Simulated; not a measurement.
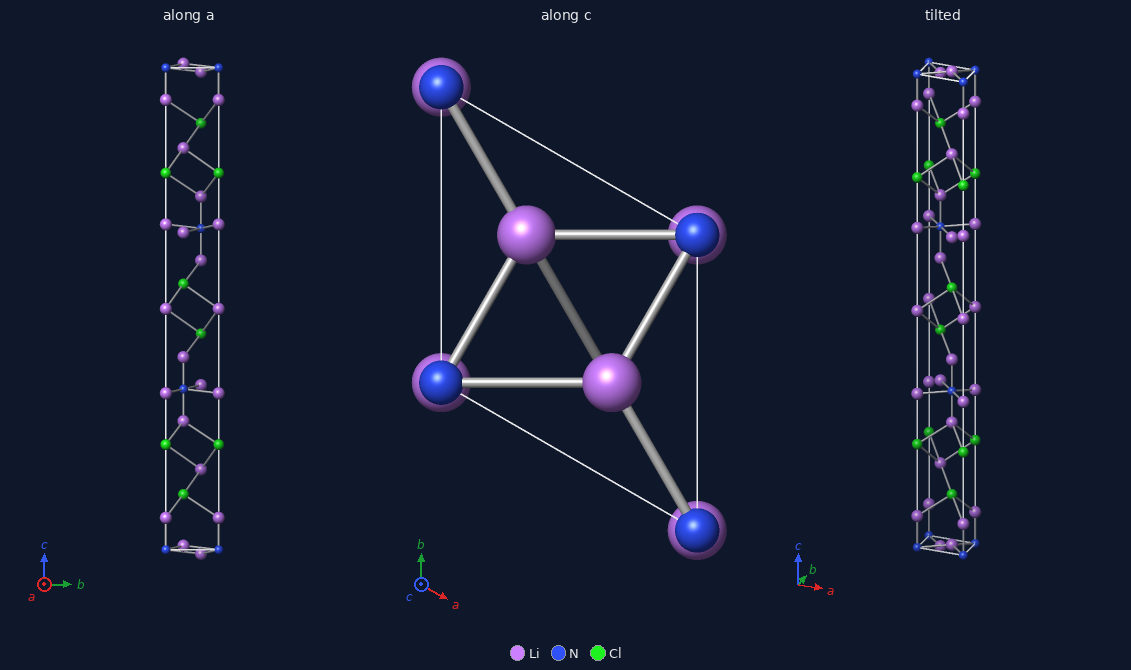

View along the a axis, along the c axis and slightly off an axis, drawn as a ball-and-stick model. The edges of the conventional unit cell are marked.

### What is the formula unit?

Li₅NCl₂. The cell holds 15 Li, 3 N, 6 Cl, counting shared atoms by their share.

### Which of the Bravais lattices applies?

Rhombohedral (trigonal R) lattice; the crystal system is trigonal.

### Does the bonding give isolated units, chains, sheets or a framework?

The bonds build a three-dimensional framework.

Its origin is a structure listed in the Materials Project. The cell was then strained or its atoms displaced on purpose. A calculation with the program used it as input.

Timing: the PBE single point behind this (8 atoms in its input) took 16 s of wall time on 2 threads of Arm Neoverse V2, with a peak memory of 0.65 GiB. The host was shared, and the program was a development build.
